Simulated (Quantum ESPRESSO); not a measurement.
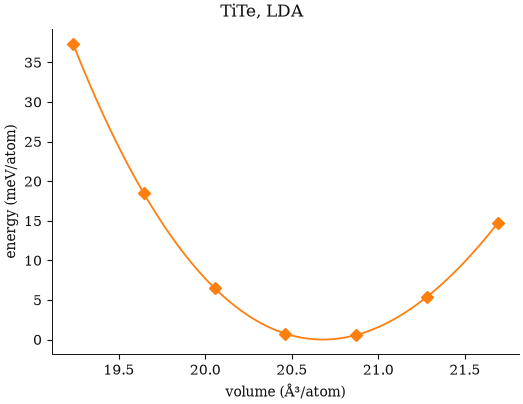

The figure shows the energy against volume for TiTe, space group P6_3/mmc (No. 194).

The given structure:
```xyz
4
Lattice="3.8420 0.0000 0.0000 -1.9210 3.3273 0.0000 0.0000 0.0000 6.4030" Properties=species:S:1:pos:R:3 pbc="T T T"
Te    1.9210    1.1091    4.8022
Te    0.0000    2.2182    1.6007
Ti    0.0000    0.0000    3.2015
Ti    0.0000    0.0000    0.0000
```

Computed with Quantum ESPRESSO 7.5: plane-wave DFT, no spin polarisation; energies at scaled volumes of the given cell, shape and fractions fixed, counted from the fit's minimum, third-order Birch-Murnaghan fit. Level: LDA.

| setting | value |
| --- | --- |
| k mesh | 8×8×4 |
| occupations | Fermi–Dirac |
| smearing width | 0.05 eV |
| potentials | GBRV 1.5 LDA |
| wave cutoff | 612.3 eV |
| density cutoff | 4898 eV |

From this curve and the settings, what does the calculation give for the pressure at the same points?

The pressure falls from 8.82 GPa at volume 19.24 Å³/atom to −4.49 GPa at 21.69 Å³/atom, and changes sign near 20.68 Å³/atom.

```csv
volume (Å³/atom),pressure (GPa)
19.24,8.82
19.64,5.96
20.05,3.39
20.46,1.09
20.87,-0.98
21.28,-2.83
21.69,-4.49
```

Note: the atomic fractions, and in a volume scan the shape, are frozen while scaling, which makes layered, chain and framework solids too stiff.

Cost: the LDA equation of state behind this (4 atoms in its input) took 1.7 min of wall time on 2 MPI ranks of AMD EPYC 9R45 (Zen 5). The command was `OMP_NUM_THREADS=1 mpirun -n 2 pw.x -nk 2 -in pw.in > pw.out`. The host was shared with other jobs, which can slow a run.
